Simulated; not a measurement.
System: Cu, space group P6_3/mmc (No. 194).

Structure:
```yaml
crystal:
  lattice:
    - [2.48505, 0.00000, 0.00000]
    - [-1.24253, 2.15212, 0.00000]
    - [0.00000, 0.00000, 4.07688]
  atoms:
    - { symbol: Cu, position: [0.33333, 0.66667, 0.25000] }
    - { symbol: Cu, position: [0.66667, 0.33333, 0.75000] }
```

Calculation: mode Grüneisen parameters, minus d ln(frequency) over d ln(volume), from cells at 0.98 and 1.02 times the rest volume with shape and atoms relaxed, modes matched by rank; plane waves with PAW datasets, Γ-centred k mesh. Level: LDA, no spin polarisation.

wave cutoff 420 eV; k mesh 18×18×10; occupations Fermi–Dirac; smearing width 0.15 eV; phonon method linear response; q mesh 1×1×1.

Describe the result: the mode Grüneisen parameters against frequency.

They run from 1.82 to 2.39; none is negative, so every mode shown stiffens under compression.

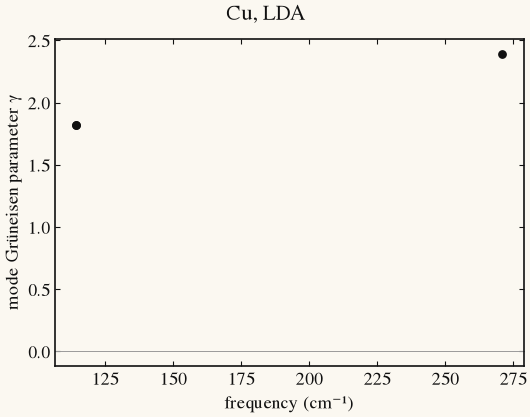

Limits of the calculation: metal sensitive to the k mesh.

Wall time of the runs: LDA fixed-volume relaxation (2 runs, 2 atoms), 8.6 s each; LDA cell relaxation (2 atoms), 12 s; LDA phonon run (3 runs), 29 to 30 s each. They ran on one thread of AMD EPYC 9R45 (Zen 5). Each time covers all that its run computed. The hosts were shared, so the times are rough. The program was a development build.
